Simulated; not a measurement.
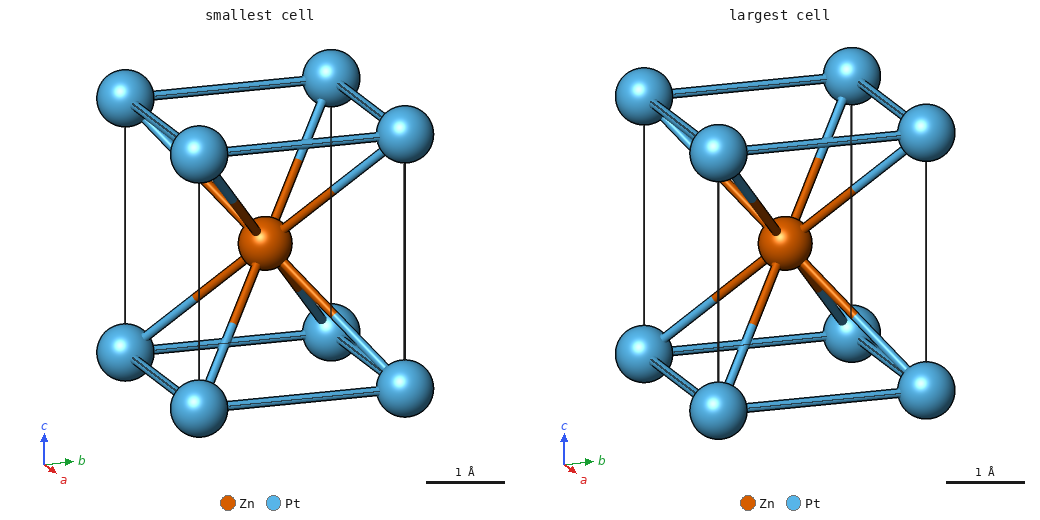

ZnPt, CuAu (L1₀) type, space group P4/mmm (No. 123), relaxed (cell and atoms, zero pressure) with four choices of dispersion term on top of PBEsol; the smallest and the largest of the relaxed conventional cells are drawn to one scale (sticks follow a distance rule). The start was a structure as deposited in the Crystallography Open Database.

Alike in all runs: unnamed code; functional PBEsol; potentials built-in PAW; cutoff 420 eV; k mesh 9 × 9 × 8 on the run's cell of 2 atoms; occupations fermi-dirac, width 0.05 eV; no spin polarisation; no spin-orbit coupling. All runs are metallic.

```tsv
level	volume (Å³/atom)	a (Å)	c (Å)
D3(BJ)-ATM	13.64	2.825	3.420
none	13.95	2.844	3.450
D4	?	?	?
D3(BJ)	13.50	2.817	3.404
```

Fill in the row of D4.

Volume 13.71 Å³/atom; a 2.830 Å; c 3.424 Å. That is between D3(BJ)-ATM and none in volume.

Order the levels by the relaxed volume, smallest first.

D3(BJ) (13.50 Å³/atom), D3(BJ)-ATM (13.64 Å³/atom), D4 (13.71 Å³/atom), none (13.95 Å³/atom). Rows within a few tenths of a per cent can't be told apart.

Caveat: the plane-wave basis is chosen anew once the cell has moved, so the energies of steps on either side of that aren't comparable; pairwise dispersion terms can overbind metals strongly; spin-orbit coupling is left out, which matters for Pt, if less for volumes and forces than for levels.

Run times: 4 timed runs behind this (inputs of 2 atoms) needed 7.8 to 9.4 s of wall time each, on 2 threads of Arm Neoverse V1. Among them: PBEsol cell relaxation, 7.8 s; PBEsol+D3(BJ) cell relaxation, 8 s; PBEsol+D4 cell relaxation, 9 s. Each time covers all that its run computed. The hosts were shared with other jobs. The program was a development build.
